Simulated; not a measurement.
System: Al, space group Fm-3m (No. 225).

Starting cell:
```
CELL_PARAMETERS angstrom
0.00000 2.02120 2.02120
2.02120 0.00000 2.02120
2.02120 2.02120 0.00000
ATOMIC_POSITIONS crystal
Al 0.00000 0.00000 0.00000
```

Method: elastic stress-strain coefficients at zero temperature from small strains of the given cell, Voigt order xx yy zz yz xz xy, Cartesian axes of the cell vectors; plane waves with PAW datasets, Γ-centred k mesh. Level: PBE, no spin polarisation.

wave cutoff 420 eV; k mesh 20×20×20; occupations Fermi–Dirac; smearing width 0.15 eV; ions relaxed; strain amplitude 0.005.

Predict the sound velocities against the direction of travel in the xy and xz planes, from the elastic constants and the density.

Along x the longitudinal wave runs at 6.18 km/s and the transverse ones at 3.51 and 3.51 km/s, the same along y and z; along x + y they run at 6.57, 3.51 and 2.70 km/s (density 2.71 g/cm³). Over all directions E runs from 55 to 88 GPa, a ratio of 1.60. E is 55 GPa along x, y and z alike, and 88 GPa along the body diagonal x + y + z. The Hill averages are K = 77 GPa and G = 27 GPa, Poisson's ratio 0.34; K/G = 2.85, above Pugh's empirical 1.75, a sign of ductile behaviour in a metal.

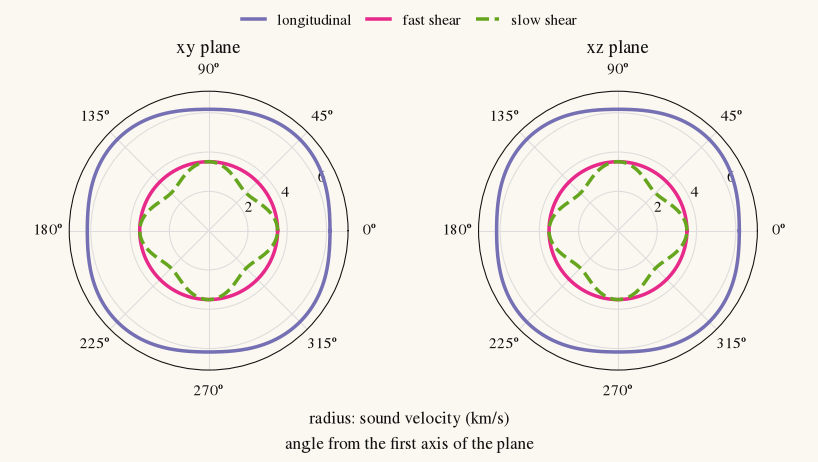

Limits of the calculation: metal sensitive to the k mesh.

The PBE elastic-constant run behind this took 22 s of wall time on one thread of Intel Xeon 6975P-C (Granite Rapids), with a peak memory of 0.5 GiB. The command was `dft run input.yaml --threads 1 --pin off --max-ram 3072MiB --backend cpu --events-out ev --progress --plain --runs-dir out`. The host was shared with other jobs. The program was a development build.
